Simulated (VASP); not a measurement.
**What a change does: band-structure calculation on AgCl**

System: AgCl (4 atoms in the cell).
Method of run 1: DFT, PBE, plane waves, PAW (VASP 6.6.1).

The structure derives from a Materials Project entry. The geometry comes from this level: r2SCAN (a point of a series of strains). 

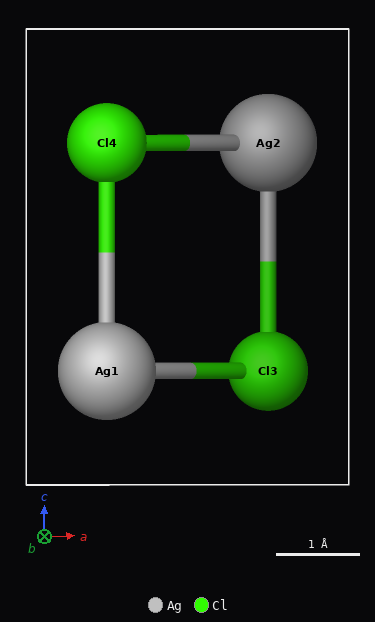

Fig. 1: The structure (ball-and-stick view of the cell of the calculation, along the b axis; atoms are numbered from 1 in the order of the input). An atom can appear more than once, as a periodic image. Near neighbours in the periodic cell (some may lie outside the picture): Ag has 6 Cl at 2.77 to 2.80 Å; Cl has 6 Ag at 2.77 to 2.80 Å.

INCAR, run 1:
```
ENCUT = 520.000000
SIGMA = 0.020000
EDIFF = 1.00e-07
GGA = PE
PREC = Accurate
IBRION = -1
ISIF = 2
ISMEAR = -1
NBANDS = 26
NELM = 120
NSW = 0
LASPH = .TRUE.
LCHARG = .FALSE.
LWAVE = .FALSE.
LREAL = .FALSE.
```

KPOINTS, run 1:
```
KPOINTS created by Atomic Simulation Environment
0
Gamma
6 6 6
0 0 0
```

KPOINTS_OPT, run 1:
```
special points
9
Reciprocal
0.0000000000 0.0000000000 0.0000000000 1
0.5000136275 0.4999863725 0.0000982862 1
0.5000136275 0.4999863725 0.5000982814 1
0.5000136275 0.0000000000 0.5000982814 1
0.2498825200 0.0000000000 1.0000491090 1
0.7501447351 0.0000000000 0.0001474537 1
0.7501447351 0.2498688992 0.0001474537 1
0.2498825200 0.2498688992 1.0000491090 1
0.0000000000 0.5000000000 0.5000000000 1
```

POSCAR, run 1:
```
Ag Cl
 1.0000000000000000
     3.9166762194999998    0.0000000000000000    0.1936458359000000
     0.0000000000000000    3.9859471708999998    0.0000000000000000
    -0.2730111633000000    0.0000000000000000    5.5375273353000001
 Ag  Cl
   2   2
Cartesian
  0.9111303288026406  0.9964867927250000  1.4328215559152528
  2.7325347273973595  2.9894603781750004  4.2983516152847470
  2.8694029581660128  2.9894603781750004  1.5296039313142964
  0.7742620980339867  0.9964867927250000  4.2015692398857034
```

Launched with:
```bash
mpirun -np 1 vasp_std
```

Hardware: 1 CPU thread, shared host.

OSZICAR and lines of OUTCAR (run 1):
```
N       E                     dE             d eps       ncg     rms          rms(c)
DAV:   1     0.236366916651E+03    0.23637E+03   -0.17596E+04  4160   0.128E+03
DAV:   2     0.197517630443E+01   -0.23439E+03   -0.22359E+03  4790   0.280E+02
DAV:   3    -0.110287800815E+02   -0.13004E+02   -0.12909E+02  4962   0.671E+01
DAV:   4    -0.111691813214E+02   -0.14040E+00   -0.14028E+00  4546   0.764E+00
DAV:   5    -0.111712208812E+02   -0.20396E-02   -0.20395E-02  4840   0.946E-01    0.833E+00
DAV:   6    -0.108039754337E+02    0.36725E+00   -0.63562E-01  4444   0.789E+00    0.551E+00
DAV:   7    -0.108004251452E+02    0.35503E-02   -0.28354E-01  4266   0.293E+00    0.236E+00
[...]
       N       E                     dE             ncg
DAV:   1     0.739899407315E+04   -0.52703E+04      468
DAV:   2     0.537819100612E+04   -0.20208E+04      536
DAV:   3     0.527526380875E+04   -0.10293E+03      568
DAV:   4     0.527419578992E+04   -0.10680E+01      530
DAV:   5     0.527418085171E+04   -0.14938E-01      544
DAV:   6     0.527418054934E+04   -0.30238E-03      540
DAV:   7     0.527418054214E+04   -0.71973E-05      554
DAV:   8     0.527418054197E+04   -0.17122E-06      476
DAV:   9     0.527418054196E+04   -0.73769E-08      344
[... from OUTCAR:]
   NELECT =      36.0000    total number of electrons
 E-fermi :   4.1294
  free  energy   TOTEN  =       -10.7978758995 eV
  energy  without entropy=      -10.7978758995  energy(sigma->0) =      -10.79787590
```

For run 2 the input was changed thus:
```diff
-     3.9166762194999998    0.0000000000000000    0.1936458359000000
-     0.0000000000000000    3.9859471708999998    0.0000000000000000
-    -0.2730111633000000    0.0000000000000000    5.5375273353000001
+     4.1481517840000004    0.0000000000000000    0.2050903048000000
+     0.0000000000000000    4.1529922762000000    0.0000000000000000
+    -0.2891461231000000    0.0000000000000000    5.8647952007999997
-  0.9111303288026406  0.9964867927250000  1.4328215559152528
-  2.7325347273973595  2.9894603781750004  4.2983516152847470
-  2.8694029581660128  2.9894603781750004  1.5296039313142964
-  0.7742620980339867  0.9964867927250000  4.2015692398857034
+  0.9649781312045177  1.0382480690499998  1.5175013098653645
+  2.8940275296954820  3.1147442071500002  4.5523841957346356
+  3.0389846729270418  3.1147442071500002  1.6200035236496462
+  0.8200209879729579  1.0382480690499998  4.4498819819503534
```

Predict how the results change.

With the same functional and potentials, run 2 lies 46.1 meV per atom higher. The gap on the mesh goes from 0.89 to 1.00 eV. The pressure goes from 0.72 to −4.08 GPa. The volume per atom goes from 21.67 to 25.32 Å³. The number of SCF iterations is the same.

OSZICAR and lines of OUTCAR (run 2):
```
N       E                     dE             d eps       ncg     rms          rms(c)
DAV:   1     0.227886257423E+03    0.22789E+03   -0.17120E+04  4160   0.125E+03
DAV:   2     0.261126394511E+01   -0.22527E+03   -0.21460E+03  4810   0.267E+02
DAV:   3    -0.109276099667E+02   -0.13539E+02   -0.13423E+02  4880   0.656E+01
DAV:   4    -0.110868997152E+02   -0.15929E+00   -0.15911E+00  4522   0.784E+00
DAV:   5    -0.110893113992E+02   -0.24117E-02   -0.24116E-02  4770   0.996E-01    0.552E+00
DAV:   6    -0.106221123706E+02    0.46720E+00   -0.76079E-01  4622   0.807E+00    0.378E+00
DAV:   7    -0.106147864227E+02    0.73259E-02   -0.27042E-01  4262   0.294E+00    0.216E+00
[...]
       N       E                     dE             ncg
DAV:   1     0.645566374446E+04   -0.40939E+04      416
DAV:   2     0.468249761916E+04   -0.17732E+04      474
DAV:   3     0.458038871832E+04   -0.10211E+03      480
DAV:   4     0.457921541912E+04   -0.11733E+01      486
DAV:   5     0.457919895691E+04   -0.16462E-01      480
DAV:   6     0.457919860412E+04   -0.35279E-03      484
DAV:   7     0.457919859532E+04   -0.88070E-05      486
DAV:   8     0.457919859509E+04   -0.22981E-06      420
DAV:   9     0.457919859508E+04   -0.11119E-07      318
[... from OUTCAR:]
   NELECT =      36.0000    total number of electrons
 E-fermi :   2.3438
  free  energy   TOTEN  =       -10.6134111262 eV
  energy  without entropy=      -10.6134111262  energy(sigma->0) =      -10.61341113
```

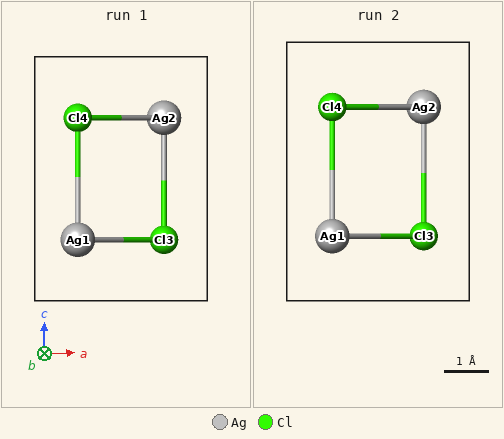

Fig. 2: The two input geometries at one scale (ball-and-stick view of the cell of the calculation, along the b axis). No atom moves by more than 0.005 Å relative to the cell. Cell: a 3.921 → 4.153 Å (+5.9 %), b 3.986 → 4.153 Å (+4.2 %), c 5.544 → 5.872 Å (+5.9 %). Volume +16.9 %. Among the contacts that change: Ag1–Cl4 2.772 → 2.936 Å, Ag1–Cl3 2.796 → 2.937 Å.

The two runs side by side:

| quantity | run 1 | run 2 |
| --- | --- | --- |
| outcome | converged | converged |
| free energy per atom (eV) | −2.6995 | −2.6534 |
| gap on the mesh (eV) | 0.89 | 1.00 |
| pressure (GPa) | 0.72 | −4.08 |
| volume per atom (Å³) | 21.67 | 25.32 |
| largest force (eV/Å) | 0.000 | 0.000 |
| SCF iterations | 14 | 14 |
| irreducible k-points | 80 | 80 |

Cost: of two timed runs behind this (PBE single point; inputs of 4 atoms), the shorter needed 1.9 min of wall time and the longer 2 min, on one MPI rank of Intel Xeon Platinum 8488C. The machines were shared, so the times are rough.
